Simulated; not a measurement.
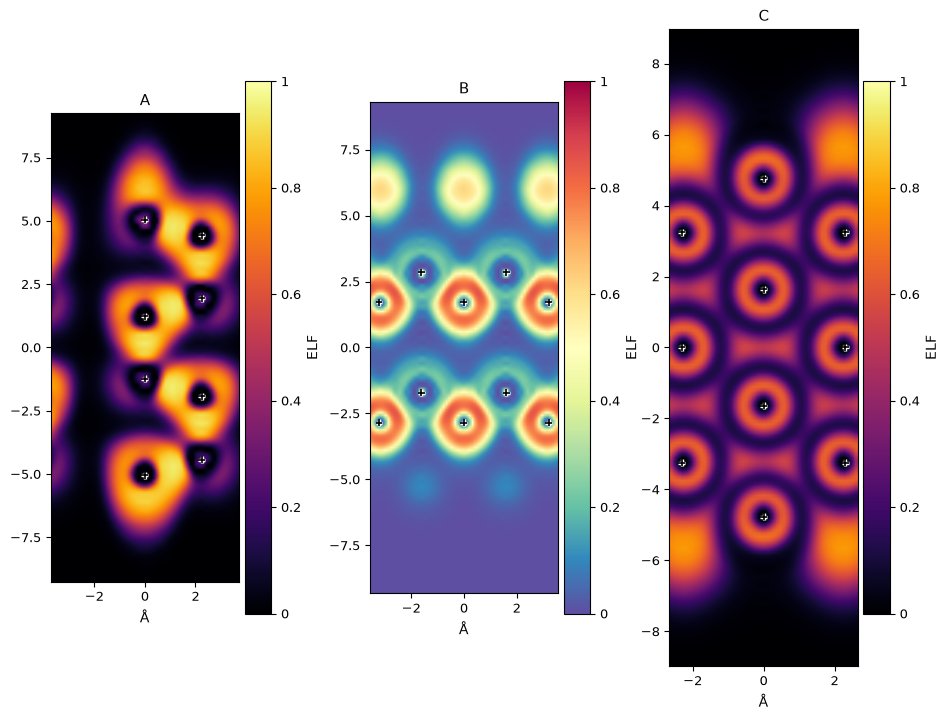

The ELF of 3 systems, each on a plane through atoms (crosses mark nuclei in the plane).

Theory: DFT PBE, scalar-relativistic, plane waves, PAW.

System 1: AlP (slab), the (110) plane of the calculation cell, a cut from vacuum to vacuum. 

```cif
data_structure
_symmetry_space_group_name_H-M 'P 1'
_symmetry_Int_Tables_number 1
_cell_length_a 3.8876
_cell_length_b 3.8876
_cell_length_c 25.3695
_cell_angle_alpha 90.000
_cell_angle_beta 90.000
_cell_angle_gamma 120.000
_cell_volume 332.06
loop_
_atom_site_label
_atom_site_type_symbol
_atom_site_fract_x
_atom_site_fract_y
_atom_site_fract_z
_atom_site_occupancy
P1 P 0.33333 0.66667 0.30127 1
Al1 Al 0.66667 0.33333 0.32567 1
P2 P 0.66667 0.33333 0.42378 1
Al2 Al 0.33333 0.66667 0.45105 1
P3 P 0.33333 0.66667 0.54829 1
Al3 Al 0.66667 0.33333 0.57645 1
P4 P 0.66667 0.33333 0.67469 1
Al4 Al 0.33333 0.66667 0.69879 1
```

System 2: GaN (slab), the (010) plane of the calculation cell, a cut from vacuum to vacuum. Not relaxed (largest force component 1.7 eV/Å).

System 3: Ti (slab), the (11̄0) plane of the calculation cell, a cut from vacuum to vacuum. Computed without spin polarisation.

```
Ti
1.0
     3.25551    0.00000    0.00000
     0.00000    3.25551    0.00000
     0.00000    0.00000   24.76652
Ti
7
Cartesian
  1.6278 1.6278 7.6120
  0.0000 0.0000 9.1364
  1.6278 1.6278 10.7459
  0.0000 0.0000 12.3833
  1.6278 1.6278 14.0206
  0.0000 0.0000 15.6301
  1.6278 1.6278 17.1545
```

Match each panel to its system.

Answer. Panel A is system 1, AlP: the plane holds P and Al. Al–P (2.33 Å): the ELF peaks at about 0.95 between the atoms. Panel B is system 2, GaN: the plane holds N and Ga. Ga–N (1.97 Å): the ELF peaks at about 0.85 in the valence shell of N, 0.7 Å from its nucleus, and is about 0.45 at the midpoint. Panel C is system 3, Ti: the plane holds Ti. Ti–Ti (2.76 Å): the ELF is about 0.20 at the midpoint (no shared electron pair shows on this line).

Wall time of the runs: PBE single point (10 atoms), 58 s; PBE relaxation (2 runs, 7 to 8 atoms), 1.8 to 2.9 min each. They ran on one thread of Intel Xeon at 2.7 GHz. Launch command: `dft run input.yaml --threads 1 --pin off --max-ram 2560MiB --backend cpu --events-out ev --progress --plain --runs-dir out`. The times give a sense of scale, and aren't a controlled comparison. The hosts were shared, and the program was a development build.
